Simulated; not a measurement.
Geometry relaxation, with input and output: WS₃ (part 1 of 2)

System: WS₃ (slab, 8 atoms in the cell).
Method: DFT PBEsol, scalar-relativistic, plane waves, PAW, no spin polarisation.

The structure derives from a Materials Project entry. The input holds or restrains some coordinates. It belongs to a series of runs on one base structure; here: clean slab, lower half held.

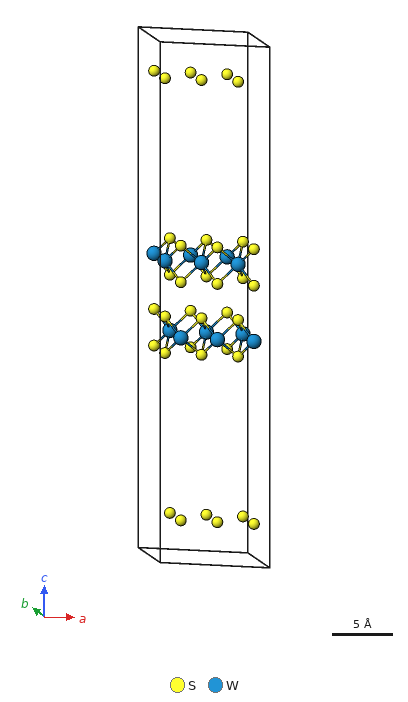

Fig. 1: The starting structure (ball-and-stick view of the 3 × 2 repeat of the cell, with the vacuum cut short, seen slightly off an axis). An atom can appear more than once, as a periodic image.

**Input**
```yaml
crystal:
  lattice:
    - [3.1458813763, 0.0, 0.0]
    - [-1.5729406882, 2.7244131892, 0.0]
    - [0.0, 0.0, 54.6583027773]
  atoms:
    - { symbol: S, position: [0.6666666667, 0.3333333333, 0.1555115978] }
    - { symbol: S, position: [0.3333333333, 0.6666666667, 0.4133103685] }
    - { symbol: W, position: [0.6666666667, 0.3333333333, 0.4419738566] }
    - { symbol: S, position: [0.3333333333, 0.6666666667, 0.4706586241] }
    - { symbol: S, position: [0.6666666667, 0.3333333333, 0.5293413759] }
    - { symbol: W, position: [0.3333333333, 0.6666666667, 0.5580261434] }
    - { symbol: S, position: [0.6666666667, 0.3333333333, 0.5866896315] }
    - { symbol: S, position: [0.3333333333, 0.6666666667, 0.8444884022] }
basis:
  ecutwfc: 420
kpoints:
  mp_grid: { grid: [9, 9, 1] }
hamiltonian:
  xc: pbesol
scf:
  occupations: { method: gaussian, width: 0.05 }
output:
  forces: true
  eigenvalues: true
  write_density: true
  write_potential: true
  elf: true
  volumetric_format: npy
relax:
  adjacent_minimum: "off"
  f_tol: 0.03
  max_steps: 70
  constraints: [{ sites: [0, 1, 2, 3] }]
efield:
  axis: 3
  dipole_correction: true
  ramp_width: 0.04
```

Launched with:
```bash
dft run input.yaml --threads 2 --pin off --max-ram 5120MiB --backend cpu --events-out ev --progress --plain --runs-dir out
```

**The program's output**
```
Engine: dft, x86_64-unknown-linux-gnu
Pseudopotentials: kind: paw
Pseudopotential: S, paw, valence charge 6, recommended cutoff 420 eV (normal), S.paw
Pseudopotential: W, paw, valence charge 14, recommended cutoff 420 eV (normal), W.paw
Functional definition: PBEsol
  exchange = pbesol_x
  correlation = pbesol_c
Crystal: 8 atoms, lattice volume = 468.459 Å³
Basis set: ecut = 420 eV, 9075 PW (Γ), exchange–correlation on 48×48×750 points (8 copies of the dense FFT grid, shifted against one another)
Bands: 40, of which v1, the nominal top of the filled ones, is band 32 counted from 1 (31 counted from 0)
Symmetry: 6 space group operations
k-points: 12 of 81 (time reversal used)
Non-local potential: S, projectors of the file, l = 0: 2, l = 1: 2, l = 2: 2
Non-local potential: W, projectors of the file, l = 0: 3, l = 1: 2, l = 2: 2, l = 3: 1
PAW form: soft (Blöchl's): semilocal exchange-correlation on the pseudo side does not see the compensation charge
PAW frozen core: S, regenerated for the run's functional, and the local potential with it (the file was generated under x = pbe(κ = 0.804, μ = 0.2195149727645171), c = pbe(β = 0.06672455060314922))
PAW frozen core: W, regenerated for the run's functional, and the local potential with it (the file was generated under x = pbe(κ = 0.804, μ = 0.2195149727645171), c = pbe(β = 0.06672455060314922))
PAW one-centre angular grid: S, 110 points (default); XC on 64 Gauss nodes
PAW one-centre angular grid: W, 590 points (default); XC on 64 Gauss nodes
Initial density: superposition of atomic densities (neutral atoms: chi_scale 0, normalization atom), corrected by the library's trained network
Initial wavefunctions: pseudopotential atomic-orbital guess
Functional: x = pbesol(κ = 0.804, μ = 0.12345679012345678), c = pbesol(β = 0.046)
SCF iter   1: F=—  HF=-25824.748484 eV  |F-HF|=—  |Δ(HF+E_count)|=         —  Δρ=1.84e-2  dr2=1.81e2  ethr=1.77e-3  p=0.000 e·Å  D=2.28e-13 V/Å  ΔV_dip=-0.00 eV  dr2_dipole=6.86e-8  V_vac-E_F(+/−)=6.63/6.63 eV  ⟨swp⟩=7.3  Hψ=2297  notcnv=0  defer=4
efield: sawtooth ramp at fractional position 0.9800 (placed from the atoms, in the widest stretch of the axis that holds none; the zero of the levels goes with the place), width 0.0400; the density the first Hamiltonian is built on has a dipole p = 0.000 e·Å; the dipole correction subtracts the counter field D = 2.28e-13 V/Å, which shifts the + side's vacuum level by -0.00 eV against the − side's; the planar-averaged density in the ramp window peaks in size at 1.2e-5 e/Å³
preconditioner: auto → LDOS  [metal: Δε(μ)=0.038 eV  Ē_g=7.710 eV  σ=0.050 eV  W_gap=0.38  n_scr=34 (ndim 8)  ℏωp=11.9 eV  f_vac=0.619  D(μ)=3.20/eV (n_scr^D=18)  β→1.0]
SCF iter   2: F=—  HF=-28088.689982 eV  |F-HF|=—  |Δ(HF+E_count)|=    2.26e3  Δρ=1.65e-1  dr2=1.38e4  ethr=1.77e-3  p=-0.014 e·Å  D=-5.58e-3 V/Å  ΔV_dip=0.31 eV  dr2_dipole=1.06e-4  V_vac-E_F(+/−)=193.92/193.61 eV  ⟨swp⟩=19.2  Hψ=5129  notcnv=0  defer=71  recentre
SCF iter   3: F=—  HF=-25947.960263 eV  |F-HF|=—  |Δ(HF+E_count)|=    2.14e3  Δρ=1.51e-1  dr2=1.14e4  ethr=1.77e-3  p=-0.001 e·Å  D=-2.07e-4 V/Å  ΔV_dip=0.01 eV  dr2_dipole=1.97e-7  V_vac-E_F(+/−)=21.41/21.39 eV  ⟨swp⟩=8.2  Hψ=1574  notcnv=0  defer=25
SCF iter   4: F=—  HF=-25881.607773 eV  |F-HF|=—  |Δ(HF+E_count)|=    6.64e1  Δρ=1.02e-1  dr2=5.45e3  ethr=1.77e-3  p=-0.000 e·Å  D=-1.91e-4 V/Å  ΔV_dip=0.01 eV  dr2_dipole=3.89e-7  V_vac-E_F(+/−)=15.50/15.49 eV  ⟨swp⟩=2.8  Hψ=615  notcnv=0  defer=33
SCF iter   5: F=—  HF=-25951.891649 eV  |F-HF|=—  |Δ(HF+E_count)|=    7.03e1  Δρ=1.52e-1  dr2=1.14e4  ethr=1.77e-3  p=-0.001 e·Å  D=-4.33e-4 V/Å  ΔV_dip=0.02 eV  dr2_dipole=9.24e-7  V_vac-E_F(+/−)=21.52/21.49 eV  ⟨swp⟩=5.3  Hψ=910  notcnv=0  defer=27
SCF iter   6: F=—  HF=-25961.024149 eV  |F-HF|=—  |Δ(HF+E_count)|=    9.13e0  Δρ=1.54e-1  dr2=1.14e4  ethr=1.77e-3  p=-0.003 e·Å  D=-1.34e-3 V/Å  ΔV_dip=0.07 eV  dr2_dipole=1.30e-5  V_vac-E_F(+/−)=21.63/21.56 eV  ⟨swp⟩=2.8  Hψ=769  notcnv=0  defer=31
SCF iter   7: F=—  HF=-25829.041950 eV  |F-HF|=—  |Δ(HF+E_count)|=    1.32e2  Δρ=1.05e-1  dr2=5.14e3  ethr=1.77e-3  p=-0.003 e·Å  D=-9.91e-4 V/Å  ΔV_dip=0.05 eV  dr2_dipole=5.73e-4  V_vac-E_F(+/−)=8.39/8.33 eV  ⟨swp⟩=4.6  Hψ=995  notcnv=0  defer=32
SCF iter   8: F=—  HF=-25882.877732 eV  |F-HF|=—  |Δ(HF+E_count)|=    5.38e1  Δρ=1.12e-1  dr2=6.26e3  ethr=1.77e-3  p=-0.002 e·Å  D=-8.68e-4 V/Å  ΔV_dip=0.05 eV  dr2_dipole=3.48e-6  V_vac-E_F(+/−)=15.08/15.03 eV  ⟨swp⟩=4.2  Hψ=711  notcnv=0  defer=27
SCF iter   9: F=—  HF=-25846.808080 eV  |F-HF|=—  |Δ(HF+E_count)|=    3.61e1  Δρ=5.11e-2  dr2=1.67e3  ethr=1.77e-3  p=0.004 e·Å  D=1.70e-3 V/Å  ΔV_dip=-0.09 eV  dr2_dipole=2.52e-1  V_vac-E_F(+/−)=-0.10/-0.00 eV  ⟨swp⟩=15.2  Hψ=3769  notcnv=0  defer=10
SCF iter  10: F=—  HF=-25824.942444 eV  |F-HF|=—  |Δ(HF+E_count)|=    2.19e1  Δρ=1.78e-2  dr2=1.86e2  ethr=1.77e-3  p=0.001 e·Å  D=4.78e-4 V/Å  ΔV_dip=-0.03 eV  dr2_dipole=8.90e-3  V_vac-E_F(+/−)=6.09/6.11 eV  ⟨swp⟩=2.4  Hψ=740  notcnv=0  defer=15
SCF iter  11: F=—  HF=-25823.865428 eV  |F-HF|=—  |Δ(HF+E_count)|=    1.08e0  Δρ=5.28e-3  dr2=3.31e-1  ethr=1.77e-3  p=0.014 e·Å  D=5.51e-3 V/Å  ΔV_dip=-0.30 eV  dr2_dipole=1.81e-1  V_vac-E_F(+/−)=4.53/4.82 eV  ⟨swp⟩=1.5  Hψ=595  notcnv=0  defer=21
SCF iter  12: F=—  HF=-25823.836888 eV  |F-HF|=—  |Δ(HF+E_count)|=   2.85e-2  Δρ=3.29e-3  dr2=1.99e-1  ethr=5.17e-4  p=0.013 e·Å  D=5.09e-3 V/Å  ΔV_dip=-0.28 eV  dr2_dipole=5.50e-3  V_vac-E_F(+/−)=4.83/5.10 eV  ⟨swp⟩=2.2  Hψ=643  notcnv=0  defer=22
SCF iter  13: F=—  HF=-25823.825269 eV  |F-HF|=—  |Δ(HF+E_count)|=   1.16e-2  Δρ=2.88e-3  dr2=2.08e-1  ethr=3.11e-4  p=0.011 e·Å  D=4.37e-3 V/Å  ΔV_dip=-0.24 eV  dr2_dipole=5.57e-2  V_vac-E_F(+/−)=5.23/5.46 eV  ⟨swp⟩=2.9  Hψ=801  notcnv=0  defer=23
SCF iter  14: F=—  HF=-25823.803721 eV  |F-HF|=—  |Δ(HF+E_count)|=   2.15e-2  Δρ=2.01e-3  dr2=1.48e-1  ethr=3.11e-4  p=0.009 e·Å  D=3.59e-3 V/Å  ΔV_dip=-0.20 eV  dr2_dipole=1.58e-1  V_vac-E_F(+/−)=5.59/5.78 eV  ⟨swp⟩=2.5  Hψ=668  notcnv=0  defer=23
SCF iter  15: F=—  HF=-25823.797781 eV  |F-HF|=—  |Δ(HF+E_count)|=   5.94e-3  Δρ=1.75e-3  dr2=1.29e-1  ethr=2.32e-4  p=0.008 e·Å  D=3.08e-3 V/Å  ΔV_dip=-0.17 eV  dr2_dipole=1.54e-1  V_vac-E_F(+/−)=5.82/5.98 eV  ⟨swp⟩=1.1  Hψ=571  notcnv=0  defer=19
SCF iter  16: F=—  HF=-25823.791306 eV  |F-HF|=—  |Δ(HF+E_count)|=   6.48e-3  Δρ=1.45e-3  dr2=7.64e-2  ethr=2.01e-4  p=0.005 e·Å  D=1.90e-3 V/Å  ΔV_dip=-0.10 eV  dr2_dipole=5.81e-2  V_vac-E_F(+/−)=6.29/6.39 eV  ⟨swp⟩=1.0  Hψ=458  notcnv=0  defer=19
SCF iter  17: F=—  HF=-25823.789260 eV  |F-HF|=—  |Δ(HF+E_count)|=   2.05e-3  Δρ=6.03e-4  dr2=4.17e-2  ethr=1.19e-4  p=-0.001 e·Å  D=-5.28e-4 V/Å  ΔV_dip=0.03 eV  dr2_dipole=4.32e-4  V_vac-E_F(+/−)=7.27/7.24 eV  ⟨swp⟩=2.1  Hψ=512  notcnv=0  defer=19
SCF iter  18: F=—  HF=-25823.788480 eV  |F-HF|=—  |Δ(HF+E_count)|=   7.81e-4  Δρ=4.45e-4  dr2=3.84e-2  ethr=6.51e-5  p=-0.000 e·Å  D=-2.02e-5 V/Å  ΔV_dip=0.00 eV  dr2_dipole=5.42e-4  V_vac-E_F(+/−)=7.03/7.03 eV  ⟨swp⟩=1.4  Hψ=573  notcnv=0  defer=19
SCF iter  19: F=—  HF=-25823.773910 eV  |F-HF|=—  |Δ(HF+E_count)|=   1.46e-2  Δρ=5.04e-4  dr2=1.95e-2  ethr=6.00e-5  p=0.000 e·Å  D=1.69e-4 V/Å  ΔV_dip=-0.01 eV  dr2_dipole=2.72e-4  V_vac-E_F(+/−)=6.94/6.95 eV  ⟨swp⟩=2.0  Hψ=535  notcnv=0  defer=19
SCF iter  20: F=—  HF=-25823.874276 eV  |F-HF|=—  |Δ(HF+E_count)|=   1.00e-1  Δρ=5.21e-3  dr2=1.22e1  ethr=3.05e-5  p=0.000 e·Å  D=5.36e-5 V/Å  ΔV_dip=-0.00 eV  dr2_dipole=7.95e-2  V_vac-E_F(+/−)=6.95/6.95 eV  ⟨swp⟩=2.2  Hψ=709  notcnv=0  defer=20
SCF iter  21: F=—  HF=-25823.774445 eV  |F-HF|=—  |Δ(HF+E_count)|=   9.98e-2  Δρ=3.20e-4  dr2=2.00e-2  ethr=3.05e-5  p=0.000 e·Å  D=3.74e-7 V/Å  ΔV_dip=-0.00 eV  dr2_dipole=2.50e-4  V_vac-E_F(+/−)=7.02/7.02 eV  ⟨swp⟩=1.8  Hψ=658  notcnv=0  defer=18
SCF iter  22: F=—  HF=-25823.771615 eV  |F-HF|=—  |Δ(HF+E_count)|=   2.83e-3  Δρ=5.25e-4  dr2=2.97e-2  ethr=3.05e-5  p=0.000 e·Å  D=4.66e-6 V/Å  ΔV_dip=-0.00 eV  dr2_dipole=6.57e-4  V_vac-E_F(+/−)=7.01/7.01 eV  ⟨swp⟩=2.0  Hψ=630  notcnv=0  defer=20
SCF iter  23: F=—  HF=-25823.770770 eV  |F-HF|=—  |Δ(HF+E_count)|=   8.44e-4  Δρ=2.62e-4  dr2=1.78e-2  ethr=3.05e-5  p=-0.000 e·Å  D=-1.09e-5 V/Å  ΔV_dip=0.00 eV  dr2_dipole=4.51e-4  V_vac-E_F(+/−)=7.02/7.02 eV  ⟨swp⟩=2.0  Hψ=534  notcnv=0  defer=20
SCF iter  24: F=—  HF=-25823.771105 eV  |F-HF|=—  |Δ(HF+E_count)|=   3.34e-4  Δρ=2.41e-4  dr2=1.57e-2  ethr=2.78e-5  p=-0.000 e·Å  D=-9.67e-6 V/Å  ΔV_dip=0.00 eV  dr2_dipole=3.93e-5  V_vac-E_F(+/−)=7.02/7.02 eV  ⟨swp⟩=1.0  Hψ=576  notcnv=0  defer=19
SCF iter  25: F=—  HF=-25823.771780 eV  |F-HF|=—  |Δ(HF+E_count)|=   6.75e-4  Δρ=2.31e-4  dr2=1.58e-2  ethr=2.46e-5  p=-0.000 e·Å  D=-5.90e-6 V/Å  ΔV_dip=0.00 eV  dr2_dipole=1.29e-5  V_vac-E_F(+/−)=7.02/7.02 eV  ⟨swp⟩=1.0  Hψ=446  notcnv=0  defer=19
SCF iter  26: F=—  HF=-25823.772238 eV  |F-HF|=—  |Δ(HF+E_count)|=   4.58e-4  Δρ=2.21e-4  dr2=1.65e-2  ethr=2.46e-5  p=-0.000 e·Å  D=-1.45e-5 V/Å  ΔV_dip=0.00 eV  dr2_dipole=7.64e-6  V_vac-E_F(+/−)=7.03/7.02 eV  ⟨swp⟩=1.0  Hψ=446  notcnv=0  defer=19
SCF iter  27: F=—  HF=-25823.771362 eV  |F-HF|=—  |Δ(HF+E_count)|=   8.76e-4  Δρ=2.04e-4  dr2=1.58e-2  ethr=2.46e-5  p=-0.000 e·Å  D=-1.91e-5 V/Å  ΔV_dip=0.00 eV  dr2_dipole=1.37e-5  V_vac-E_F(+/−)=7.03/7.03 eV  ⟨swp⟩=1.1  Hψ=447  notcnv=0  defer=19
SCF iter  28: F=—  HF=-25823.770670 eV  |F-HF|=—  |Δ(HF+E_count)|=   6.92e-4  Δρ=1.96e-4  dr2=1.50e-2  ethr=2.46e-5  p=-0.000 e·Å  D=-1.79e-5 V/Å  ΔV_dip=0.00 eV  dr2_dipole=1.57e-5  V_vac-E_F(+/−)=7.03/7.03 eV  ⟨swp⟩=1.1  Hψ=447  notcnv=0  defer=19
SCF iter  29: F=—  HF=-25823.769351 eV  |F-HF|=—  |Δ(HF+E_count)|=   1.32e-3  Δρ=1.87e-4  dr2=9.51e-3  ethr=2.34e-5  p=-0.000 e·Å  D=-5.83e-6 V/Å  ΔV_dip=0.00 eV  dr2_dipole=6.47e-7  V_vac-E_F(+/−)=7.02/7.02 eV  ⟨swp⟩=1.1  Hψ=568  notcnv=0  defer=19
SCF iter  30: F=—  HF=-25823.769445 eV  |F-HF|=—  |Δ(HF+E_count)|=   9.44e-5  Δρ=2.13e-4  dr2=1.02e-2  ethr=1.49e-5  p=-0.000 e·Å  D=-4.69e-6 V/Å  ΔV_dip=0.00 eV  dr2_dipole=1.42e-5  V_vac-E_F(+/−)=7.02/7.02 eV  ⟨swp⟩=1.1  Hψ=458  notcnv=0  defer=19
SCF iter  31: F=—  HF=-25823.769022 eV  |F-HF|=—  |Δ(HF+E_count)|=   4.24e-4  Δρ=6.78e-5  dr2=2.31e-4  ethr=1.49e-5  p=-0.000 e·Å  D=-4.34e-6 V/Å  ΔV_dip=0.00 eV  dr2_dipole=3.89e-6  V_vac-E_F(+/−)=7.02/7.02 eV  ⟨swp⟩=1.0  Hψ=446  notcnv=0  defer=19
SCF iter  32: F=—  HF=-25823.769014 eV  |F-HF|=—  |Δ(HF+E_count)|=   7.99e-6  Δρ=5.30e-5  dr2=1.96e-4  ethr=3.61e-7  p=-0.000 e·Å  D=-2.24e-6 V/Å  ΔV_dip=0.00 eV  dr2_dipole=2.34e-6  V_vac-E_F(+/−)=7.02/7.02 eV  ⟨swp⟩=1.2  Hψ=496  notcnv=0  defer=19
SCF iter  33: F=—  HF=-25823.769006 eV  |F-HF|=—  |Δ(HF+E_count)|=   7.22e-6  Δρ=3.59e-5  dr2=1.26e-4  ethr=3.07e-7  p=-0.000 e·Å  D=-4.06e-7 V/Å  ΔV_dip=0.00 eV  dr2_dipole=3.36e-6  V_vac-E_F(+/−)=7.02/7.02 eV  ⟨swp⟩=1.6  Hψ=482  notcnv=0  defer=19
SCF iter  34: F=—  HF=-25823.769038 eV  |F-HF|=—  |Δ(HF+E_count)|=   3.13e-5  Δρ=5.80e-5  dr2=1.48e-3  ethr=1.97e-7  p=0.000 e·Å  D=4.43e-7 V/Å  ΔV_dip=-0.00 eV  dr2_dipole=9.57e-7  V_vac-E_F(+/−)=7.02/7.02 eV  ⟨swp⟩=1.0  Hψ=446  notcnv=0  defer=19  recentre
SCF iter  35: F=—  HF=-25823.769056 eV  |F-HF|=—  |Δ(HF+E_count)|=   1.86e-5  Δρ=8.16e-5  dr2=2.25e-3  ethr=1.97e-7  p=-0.000 e·Å  D=-8.26e-7 V/Å  ΔV_dip=0.00 eV  dr2_dipole=3.55e-7  V_vac-E_F(+/−)=7.02/7.02 eV  ⟨swp⟩=1.0  Hψ=539  notcnv=0  defer=19
SCF iter  36: F=—  HF=-25823.769015 eV  |F-HF|=—  |Δ(HF+E_count)|=   4.18e-5  Δρ=3.73e-5  dr2=5.28e-4  ethr=1.97e-7  p=0.000 e·Å  D=3.92e-7 V/Å  ΔV_dip=-0.00 eV  dr2_dipole=2.14e-7  V_vac-E_F(+/−)=7.02/7.02 eV  ⟨swp⟩=1.0  Hψ=446  notcnv=0  defer=19
SCF iter  37: F=-25823.768984 eV  HF=-25823.769003 eV  |F-HF|=1.84e-5  |Δ(HF+E_count)|=   1.16e-5  Δρ=7.56e-6  dr2=1.83e-5  ethr=3.52e-8  p=0.000 e·Å  D=6.60e-8 V/Å  ΔV_dip=-0.00 eV  dr2_dipole=2.16e-7  V_vac-E_F(+/−)=7.02/7.02 eV  ⟨swp⟩=18.2  Hψ=4738  notcnv=0
SCF 1 converged in 37 iterations: F = -25823.768984 eV  dr2 = 1.83e-5
  greatest PAW one-centre occupation: 1.000 electrons in one spin orbital (limit 2), on the W atom at site 5 (counted from 0), in its partial waves of l = 0
relax step   1: F+E_penalty+E_count = -25823.76898448 eV  Δ(F+E_penalty+E_count) = +0.000e0 eV  max|allowed force component| = 1.931e-2 eV/Å  Δτ_max = 0.0000 Å  (37 SCF iters, dr2 threshold 2.25e-5 eV, accepted)
Initial density: handed on by an earlier stage of this run
Initial wavefunctions: those handed on with the density
iter 1 solved again at ethr=2.88e-8 eV; its pass at ethr=3.10e-3 eV (dr2=1.84e-5 eV) is discarded
SCF iter   1: F=—  HF=-25823.769024 eV  |F-HF|=—  |Δ(HF+E_count)|=         —  Δρ=7.54e-6  dr2=1.84e-5  ethr=2.88e-8  p=0.000 e·Å  D=6.60e-8 V/Å  ΔV_dip=-0.00 eV  dr2_dipole=2.16e-7  V_vac-E_F(+/−)=7.02/7.02 eV  ⟨swp⟩=1.0  Hψ=1248  notcnv=0
efield: sawtooth ramp at fractional position 0.9800 (handed on by an earlier solve), width 0.0400; the density the first Hamiltonian is built on has a dipole p = 0.000 e·Å; the dipole correction subtracts the counter field D = 6.60e-8 V/Å, which shifts the + side's vacuum level by -0.00 eV against the − side's; the planar-averaged density in the ramp window peaks in size at 1.0e-6 e/Å³
preconditioner: auto → LDOS  [metal: Δε(μ)=0.021 eV  Ē_g=7.679 eV  σ=0.050 eV  W_gap=0.23  n_scr=34 (ndim 8)  ℏωp=11.9 eV  f_vac=0.619  D(μ)=12.94/eV (n_scr^D=38)  β→1.0]
SCF iter   2: F=—  HF=-25823.769003 eV  |F-HF|=—  |Δ(HF+E_count)|=   2.11e-5  Δρ=4.86e-6  dr2=1.02e-6  ethr=2.87e-8  p=0.000 e·Å  D=4.68e-8 V/Å  ΔV_dip=-0.00 eV  dr2_dipole=2.78e-9  V_vac-E_F(+/−)=7.02/7.02 eV  ⟨swp⟩=1.0  Hψ=446  notcnv=0
SCF iter   3: F=—  HF=-25823.769003 eV  |F-HF|=—  |Δ(HF+E_count)|=   8.47e-7  Δρ=1.37e-5  dr2=8.70e-6  ethr=1.56e-10  p=0.000 e·Å  D=3.94e-9 V/Å  ΔV_dip=-0.00 eV  dr2_dipole=1.47e-7  V_vac-E_F(+/−)=7.02/7.02 eV  ⟨swp⟩=15.1  Hψ=4849  notcnv=0
SCF iter   4: F=-25823.769003 eV  HF=-25823.769003 eV  |F-HF|=3.50e-8  |Δ(HF+E_count)|=   8.28e-7  Δρ=1.39e-6  dr2=2.20e-8  ethr=1.56e-10  p=0.000 e·Å  D=8.74e-9 V/Å  ΔV_dip=-0.00 eV  dr2_dipole=2.06e-8  V_vac-E_F(+/−)=7.02/7.02 eV  ⟨swp⟩=11.8  Hψ=4425  notcnv=0
SCF 2 converged in 4 iterations: F = -25823.769003 eV  dr2 = 2.20e-8
relax step   2: F+E_penalty+E_count = -25823.76900251 eV  Δ(F+E_penalty+E_count) = -1.803e-5 eV  max|allowed force component| = 1.888e-2 eV/Å  Δτ_max = 0.0000 Å  (4 SCF iters, accepted)
```

Timing: a run of the PBEsol relaxation behind this (8 atoms in its input) needed 1.7 min of wall time on 2 threads of Intel Xeon at 2.5 GHz (Skylake/Cascade Lake), with a peak memory of 0.73 GiB. The host was shared with other jobs. The program was a development build.
